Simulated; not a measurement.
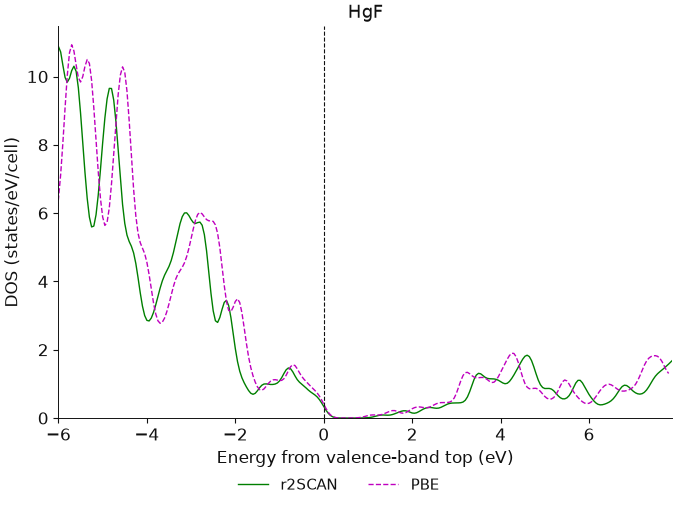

Total densities of states of HgF, space group I4/mmm (No. 139), 4 atoms in the cell, biaxial (xy) strain −4.3%, by two methods on the same cell. The curves are built from the levels of the k mesh with Gaussians 0.3 eV wide, which also blur the band edges. Each is counted from its own valence-band top.

How do the methods compare?

Answer. r2SCAN gives a gap of 1.07 eV and PBE gives a gap of 0.85 eV.

Settings. r2SCAN: DFT, r2SCAN, plane waves, PAW, no spin polarisation, 10×10×10 k mesh, 500 eV cutoff. PBE: DFT, PBE, plane waves, PAW, no spin polarisation, 10×10×10 k mesh, 420 eV cutoff.

Spin-orbit coupling is left out, which matters for Hg.

Wall-clock times with 4 atoms in the input: PBE single point, 5.8 s; r2SCAN single point, 19 s. They ran on 4 threads of Arm Neoverse N1. This isn't a like-for-like benchmark. The hosts were shared, and the program was a development build.
